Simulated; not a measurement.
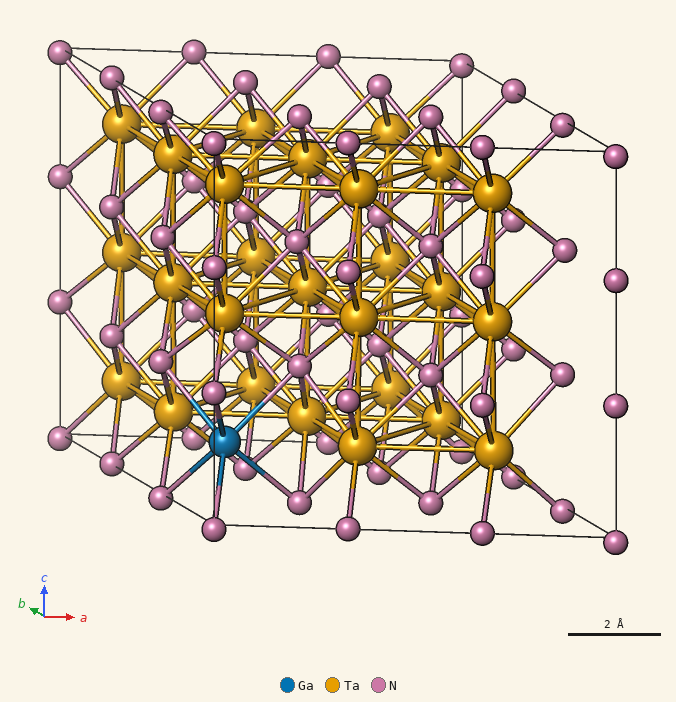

*The structure as given in the input (ball-and-stick view of the cell of the calculation, seen slightly off an axis). An atom can appear more than once, as a periodic image.*

## Single-point calculation of Ta₂₆GaN₂₇ (part 1 of 2)

System: Ta₂₆GaN₂₇ (defect cell, 54 atoms in the cell).
Method: DFT PBE, scalar-relativistic, plane waves, PAW, spin-polarised.

The structure derives from an entry of the Crystallography Open Database.

## The program's output
```
Warning: at least one further symmetry operation maps every atom of the structure, as the run holds it, onto an atom to within 2.54e-5 (fractional), and is not used: no operation is sought that the atoms, as the run holds them, miss by more than 2.00e-5, twice crystal.symmetry.tolerance (1.0e-5). The run uses 1 unitary operations. The run imposes no operation that its atoms and lattice do not hold. Figures that only the operations left out would make equal are not made equal, and some can differ by far more than the structure misses those operations by: interpolated phonon frequencies and what the tetrahedron methods give by atom among them (crystal.symmetry.tolerance lists what is known). If the more symmetric structure is meant (of a frozen-density pass: in the run whose state it reads), write the positions to more decimals or symmetrise them. If the atoms are displaced on purpose, the operation is rightly left out
Warning: checkpoint.read: spin seed differs: saved 3756637b3786…, current fabeab18c3a5…; the loaded state replaces the seed-built initial guess (but the starting_ns of a DFT+U solve that opens without the state's occupation matrices), so the run may converge into the producing seed's basin, or, where the symmetry group that follows from this deck's starting moments and starting_ns does not hold the saved magnetisation, lose that magnetisation at its first build. Where atoms have moved since the state was saved, this difference can also decide whether moments are moved with them. A self-consistent run of this deck without the state starts from its starting moments and, under a DFT+U term, its starting_ns
scf.n_extra_bands = 20 over 243 filled bands (N_el = 486.0): the run solves 263 bands
Engine: dft, aarch64-unknown-linux-gnu
Pseudopotentials: kind: paw
Pseudopotential: Ga, paw, valence charge 13, recommended cutoff 420 eV (normal), Ga.paw
Pseudopotential: Ta, paw, valence charge 13, recommended cutoff 420 eV (normal), Ta.paw
Pseudopotential: N, paw, valence charge 5, recommended cutoff 420 eV (normal), N.paw
Functional definition: PBE
  parameter kappa = 0.804
  parameter beta = 0.06672455060314922
  exchange = pbe_x(kappa = kappa, mu = beta*pi^2/3)
  correlation = pbe_c(beta = beta)
Crystal: 54 atoms, lattice volume = 581.892 Å³
Basis set: ecut = 420 eV, 11435 PW (Γ), exchange–correlation on 120×120×120 points (8 copies of the dense FFT grid, shifted against one another)
Bands: 263, of which v1, the nominal top of the filled ones, is band 243 counted from 1 (242 counted from 0)
Symmetry: 1 space group operations
Space group: P1 (ITA 1), of the structure as read, at distance tolerance 8.3e-5 Å
k-points: 10 of 18 (time reversal used)
Non-local potential: Ga, projectors of the file, l = 0: 2, l = 1: 2, l = 2: 3, l = 3: 1
Non-local potential: Ta, projectors of the file, l = 0: 3, l = 1: 2, l = 2: 2, l = 3: 1
Non-local potential: N, projectors of the file, l = 0: 2, l = 1: 2, l = 2: 1
PAW form: soft (Blöchl's): semilocal exchange-correlation on the pseudo side does not see the compensation charge
PAW one-centre angular grid: Ga, 590 points (default); XC on 64 Gauss nodes
PAW one-centre angular grid: Ta, 590 points (default); XC on 64 Gauss nodes
PAW one-centre angular grid: N, 110 points (default); XC on 64 Gauss nodes
Initial density: read from a saved state, or passed on in memory by an earlier SCF of this step, an earlier step, the calling program or the single point that the run made first
Stability of the state it starts from, as read at its close in the collinear treatment: not read negative (Ritz values of 1 − χ₀K, real part plus size of imaginary part, from 1.1 to 1.2, by its mixing steps under no symmetry); its run was given moments
Initial wavefunctions: pseudopotential atomic-orbital guess
Functional: x = pbe(κ = 0.804, μ = 0.2195149727645171), c = pbe(β = 0.06672455060314922)
iter 1 solved again at ethr=4.01e-8 eV; its pass at ethr=3.10e-3 eV (dr2=1.95e-4 eV) is discarded
SCF iter   1: F=—  HF=-272447.017801 eV  |F-HF|=—  |Δ(HF+E_count)|=         —  Δρ=7.89e-7 (↑7.89e-7 ↓7.85e-7)  dr2=2.91e-8  dr2_m=1.21e-12  M=-0.000 μB ∫|m|=0.000 μB  β_m=0.30  ethr=4.01e-8  ⟨swp⟩=4.0  Hψ=36300  notcnv=0
preconditioner: auto → Resta (q_TF=auto, 2.648 Å⁻¹)  ε∞=9.1  [insulator: Δε(μ)=0.095 eV  Ē_g=8.998 eV  σ=0.050 eV  W_gap=0.59  n_scr=198 (ndim 8)  ℏωp=25.7 eV  f_vac=0.000  D(μ)=4.43/eV (n_scr^D=20)  ε∞_Penn≈9.1]
spin=Collinear: Resta preconditioning applied to the charge; magnetization (m = ρ↑ − ρ↓) channel mixes plain (no charge-response kernel on spin).
SCF iter   2: F=—  HF=-272447.018587 eV  |F-HF|=—  |Δ(HF+E_count)|=   7.87e-4  Δρ=4.44e-7 (↑4.44e-7 ↓4.41e-7)  dr2=9.05e-9  dr2_m=7.87e-13  M=-0.000 μB ∫|m|=0.000 μB  β_m=0.41  ethr=5.99e-12  ⟨swp⟩=8.8  Hψ=20019  notcnv=0
SCF iter   3: F=-272447.018587 eV  HF=-272447.018587 eV  |F-HF|=1.11e-9  |Δ(HF+E_count)|=   1.05e-9  Δρ=2.50e-7 (↑2.48e-7 ↓2.50e-7)  dr2=2.54e-9  dr2_m=2.84e-13  M=-0.000 μB ∫|m|=0.000 μB  ethr=1.86e-12  ⟨swp⟩=1.0  Hψ=11880  notcnv=0
SCF 1 converged in 3 iterations: F = -272447.018587 eV  dr2 = 2.54e-9
  greatest PAW one-centre occupation: 0.999 electrons in one spin orbital (limit 2), on the Ta atom at site 25 (counted from 0), in its partial waves of l = 0
NSCF: frozen V_eff on 10 k-points
SCF converged after 3 iterations
Magnetization: -0.0000 μB (243.0000 up, 243.0000 down)
Absolute magnetization: 0.0000 μB (∫|ρ↑−ρ↓|, with the PAW one-centre terms)
Spin contamination: 0.0000 ħ² per cell (⟨S²⟩ above its minimum at these occupations)
Per-site moments (μB) at R_I (Å): [(-1.5173349912533706e-8, 0.9604155272464476), (-7.917691588352378e-8, 0.9129382678153762), (-7.643086480676463e-8, 0.9129377403987099), (-4.3823552761179705e-8, 0.9177563471224606), (1.7753111881722737e-10, 0.8862280674266371), (-3.20367814814415e-9, 0.886207306921993), (-4.254514463236871e-8, 0.9177137319846304), (-4.90992899151485e-10, 0.8862140472334046), (1.685086648757155e-10, 0.8862014991986874), (-4.9963714376218516e-8, 0.9177387276939716), (-1.2827935650228045e-9, 0.8862108773026994), (-1.5429840493208455e-9, 0.8862457130110933), (-4.3707618965954805e-8, 0.9177604837579434), (-2.222899343151456e-9, 0.886142716885681), (-1.6845743028495169e-9, 0.8861897951932143), (4.9139422531313615e-8, 0.9179733725278344), (6.16754777377001e-9, 0.9178627569818659), (4.2544663305636885e-9, 0.9178512461243514), (-4.584656033046331e-8, 0.9177772950111145), (-1.2961459302748467e-9, 0.8862441748185866), (-2.714596828299072e-10, 0.8861862309867929), (-1.2372051651307698e-9, 0.917672386218184), (-9.130519318534075e-9, 0.918102427227265), (-1.3020867192211857e-8, 0.9181278800868126), (-4.6882062038622706e-8, 0.917773109243353), (6.475686549908729e-10, 0.8861532891732937), (-9.205378615932546e-10, 0.886202810609826), (4.412082380833071e-8, 0.8862014991986874), (4.7572305883821e-8, 0.8861532891732937), (1.3098897092549266e-8, 0.917725924986062), (4.5139652801180514e-8, 0.8861862309867929), (4.7529047560488166e-8, 0.8862280674266371), (1.3011708835870928e-8, 0.9177267653631331), (-1.051348894083645e-9, 0.9176774083665789), (-2.8404464764372383e-10, 0.917672386218184), (6.238887086042661e-9, 0.9157449872938782), (5.554565145645217e-10, 0.9177590486720499), (6.723581600043547e-10, 0.9177137319846304), (2.6621910823450522e-9, 0.917890694070064), (4.548207835215735e-8, 0.8861897951932143), (5.067440122632009e-8, 0.886142716885681), (1.0755603730727257e-8, 0.9177062835541716), (-5.756004719935773e-11, 0.9177604837579434), (-1.7924691779342303e-10, 0.9177563471224606), (2.0068155178513642e-9, 0.9178512461243514), (-2.198321266394796e-9, 0.9177900701078189), (-7.033422329962657e-10, 0.917773109243353), (2.8556280537605006e-9, 0.9178637628003232), (-1.1062325460617799e-9, 0.9177333765126267), (-1.084617002715993e-9, 0.9177167083124221), (4.4881348224405284e-9, 0.9157387698592717), (-2.1161725119106023e-9, 0.9177350448948296), (-2.1286515902508226e-9, 0.9176993149740689), (5.396953313783551e-9, 0.915739940654831)]
Free energy (F): -272447.018587 eV
Harris-Foulkes:  -272447.018587 eV  (|F-HF|=1.11e-9)
Internal energy: -272447.013050 eV  (E = F + TS)
E sigma→0 (E₀):  -272447.015819 eV
Entropy (-TS):   -0.005537 eV (-0.103 meV/atom)
Fermi energy:    19.687465 eV
--- Per-component energies (eV) ---
  E_band       = -1340.573761
  E_kinetic    = 13240.917513
  E_local      = -17490.786413  (includes V_loc(G=0)·N_el)
  E_nonlocal   = 2027.989545
  E_hartree    = 6124.201289
  E_xc         = -7411.770940
  E_vxc        = -7481.376887  (∫ρ·V_xc dr)
  E_paw        = -223749.669535  (= ΣΔE_a)
  E_vpaw       = -3885.726889  (= ΣTr[D̂ρ^β])
  E_aug_tail   = 0.005361  (compensation charges beyond the density's cutoff)
  E_ewald      = -45187.899869
  E_smearing   = -0.005537  (= −TS)
  E_closure    = 0.000000  (closes the sum)
  Σ components = -272447.018587   (vs F -272447.018587, Δ=0.00e0)
--- Forces (eV/Å), atoms counted from 1 ---
  atom   1  Ga    -0.00024167    -0.00112307     0.00031471
  atom   2  Ta    -0.00104091     0.00220995     0.02517346
  atom   3  Ta     0.00237214    -0.00020936    -0.02518006
  atom   4  Ta     0.00334729    -0.00354789    -0.00087148
  atom   5  Ta    -0.00299303    -0.00085369    -0.00217868
  atom   6  Ta    -0.00332093    -0.00062804     0.00147626
  atom   7  Ta    -0.00143067     0.00265408    -0.00104602
  atom   8  Ta    -0.00193568    -0.00070748    -0.00140628
  atom   9  Ta    -0.00165139    -0.00038989     0.00047829
  atom  10  Ta    -0.00402372    -0.00140165    -0.00184927
  atom  11  Ta    -0.00098304     0.00283590    -0.00273910
  atom  12  Ta    -0.00122598     0.00423737     0.00347316
  atom  13  Ta    -0.00404844    -0.00286222     0.00027313
  atom  14  Ta     0.00336287    -0.00061785    -0.00179515
  atom  15  Ta     0.00325916    -0.00067594     0.00365990
  atom  16  Ta    -0.00172983     0.00028007     0.00053924
  atom  17  Ta    -0.00059676    -0.00005123     0.00667219
  atom  18  Ta    -0.00066361    -0.00107480    -0.00548884
  atom  19  Ta     0.00070327    -0.00193245     0.00045403
  atom  20  Ta     0.00210769     0.00385285    -0.00211981
  atom  21  Ta     0.00169653     0.00382055     0.00077754
  atom  22  Ta    -0.00054309    -0.00187372    -0.00099871
  atom  23  Ta     0.00027407    -0.00089477    -0.00043281
  atom  24  Ta    -0.00008425    -0.00020549    -0.00197839
  atom  25  Ta    -0.00082632     0.00257408    -0.00052214
  atom  26  Ta     0.00164466    -0.00163454    -0.00036293
  atom  27  Ta     0.00136190    -0.00061617     0.00200649
  atom  28  N      0.00059946    -0.02104909     0.01625789
  atom  29  N      0.00200153    -0.02078937    -0.01710396
  atom  30  N      0.00018820    -0.00651851     0.00128855
  atom  31  N     -0.01774739     0.01258211     0.01792578
  atom  32  N     -0.02005301     0.01222733    -0.01686030
  atom  33  N     -0.00526543     0.00258456    -0.00095414
  atom  34  N     -0.00327805    -0.00219701     0.00218807
  atom  35  N     -0.00439002    -0.00182987    -0.00158716
  atom  36  N      0.00186725     0.00045908     0.00016120
  atom  37  N      0.00311259    -0.00234123     0.00475533
  atom  38  N      0.00306955    -0.00169409    -0.00362484
  atom  39  N      0.00248376    -0.00186559     0.00079038
  atom  40  N      0.02102975     0.01047452     0.01828104
  atom  41  N      0.01988836     0.00951594    -0.01914919
  atom  42  N      0.00395578     0.00267121    -0.00039515
  atom  43  N     -0.00107025     0.00257203     0.00481673
  atom  44  N     -0.00023271     0.00235513    -0.00486132
  atom  45  N     -0.00035256     0.00101481    -0.00018376
  atom  46  N     -0.00263199    -0.00202685     0.00558894
  atom  47  N     -0.00233235    -0.00154090    -0.00460198
  atom  48  N     -0.00267936    -0.00118510    -0.00022432
  atom  49  N     -0.00004176     0.00519538     0.00186771
  atom  50  N     -0.00012259     0.00617502    -0.00075564
  atom  51  N      0.00048693    -0.00276877     0.00011943
  atom  52  N      0.00559994    -0.00214515     0.00188849
  atom  53  N      0.00530911    -0.00226128    -0.00191319
  atom  54  N     -0.00218472     0.00122127    -0.00004316
  max |Σ_I F_I| component: 2.97e-7 eV/Å
--- Band table (eV; the first three rows and the last of 20) ---
  k-point 0 ↑: bands = ["-48.6196", "-48.5773", "-48.5718", "-48.5718", "-48.5661", "-48.5661", "-48.5404", "-48.5312", "-48.4394", "-48.4159", ... 53 levels left out ..., "-15.2096", "-15.2025", "-15.2019", "-15.2019", "-15.1789", "-15.1788", "-15.1230", "-15.1229", "-15.1149", "-15.1148", "-14.8902", "-14.8695", "-14.8636", "-14.8635", "-14.8259", "-14.8068", "-14.7510", "-14.7305", "-14.7305", "-14.7293", "-14.7293", "-14.7270", "-14.7270", "-14.6969", "-14.6968", "-14.6917", "-14.6915", "-14.6843", "-14.6843",
      "-14.6782", "-14.6778", "-14.6570", "-14.6570", "-14.6496", "-14.6424", "-14.6423", "-14.6324", "-14.5178", "-14.5178", "-14.4805", "-14.4805", "2.2162", "3.8223", "3.8223", "3.8395", "3.8395", "3.8400", "3.9010", "3.9687", "4.0846", "4.1030", "4.1036", "4.2194", "4.2195", "4.2216", "4.2430", "4.2431", "4.2564", "4.2743", "4.2744", "4.2826", "4.3267", "4.3392", "4.3393", "4.3776", "4.3776", "4.6144", "4.6676", "4.6676",
      "4.9688", "4.9688", "5.1259", "5.1264", "11.1481", "11.8092", "12.0488", "12.2002", "12.2003", "12.3010", "12.3011", "12.3301", "12.3303", "12.3303", "12.3608", "12.3608", "12.3648", "12.3653", "12.4036", "12.4036", "12.4087", "12.4132", "12.4246", "12.4451", "12.4452", "12.6880", "12.6882", "12.7538", "12.7806", "12.7807", "13.6413", "13.6414", "13.6493", "13.6494", "14.1156", "14.2056", "14.2057", "14.3490", "14.3982", "14.3982",
      "14.4088", "14.4088", "14.4528", "14.4958", "14.4959", "14.5031", "14.5032", "14.5828", "14.8507", "14.8507", "14.9500", "14.9951", "15.0166", "15.0360", "15.0439", "15.0566", "15.0568", "15.0706", "15.0742", "15.0743", "15.1085", "15.1086", "15.1210", "15.1211", "15.2331", "15.2332", "15.2356", "15.2719", "15.2721", "15.2921", "15.4416", "15.4418", "15.7956", "15.7959", "15.9207", "16.0792", "16.0794", "16.3442", "16.3445", "16.4552",
      "16.4553", "16.4762", "16.5006", "16.5007", "16.5734", "16.8459", "16.8494", "16.8495", "17.0421", "17.0573", "17.0576", "17.5945", "18.2535", "18.4423", "18.4425", "18.4645", "18.5175", "18.5178", "18.5424", "18.6395", "18.6397", "18.7127", "18.7459", "18.7462", "19.4163", "19.4165", "19.4823", "19.4824", "20.1195", "20.1195", "20.3321", "20.3322", "20.6297", "20.6299", "20.8533", "21.0368", "21.2182", "21.2441", "21.2442", "21.5814",
      "21.7576", "22.2918", "22.2920", "22.3536", "22.4703", "22.4704", "22.5141", "22.5595", "22.5596", "22.7245", "22.7693"]
```

Time and hardware: the run behind this (54 atoms in its input, 3 SCF iterations) needed 17 min (wall time) on 8 threads of Arm Neoverse V1, with a peak memory of 7.9 GiB. The command was `dft run input.yaml --threads 8 --pin off --max-ram 16384MiB --backend cpu --events-out ev --progress --plain --runs-dir out`. The host was shared, so the time is rough. The program was a development build.
